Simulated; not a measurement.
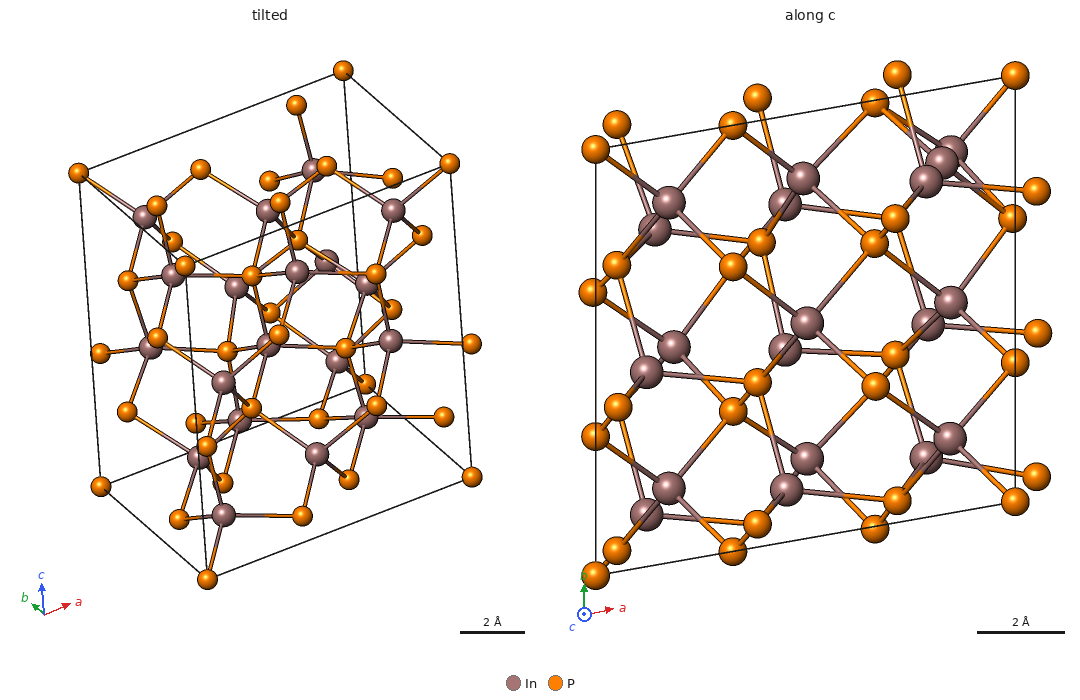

We look at a ball-and-stick model of the crystal slightly off an axis and along the c axis. One simulation cell is framed, with atoms on its boundary repeated. Some neighbours outside the box are added.

- Formula: In$_{19}$P$_{18}$.
- Symmetry: P1 (translations only).
- The cell has 37 atoms, namely 19 In, 18 P.
- The bonds build a three-dimensional framework.

The initial geometry was a structure listed in the Materials Project, repeated into a supercell with a point defect put in. The atoms were relaxed in a fixed cell with the program, DFT PBE, scalar-relativistic, plane waves, PAW.

Cost: a run of the PBE relaxation behind this needed 1.8 min of wall time on 4 threads of Intel Xeon 6975P-C (Granite Rapids). Shared host; development build.
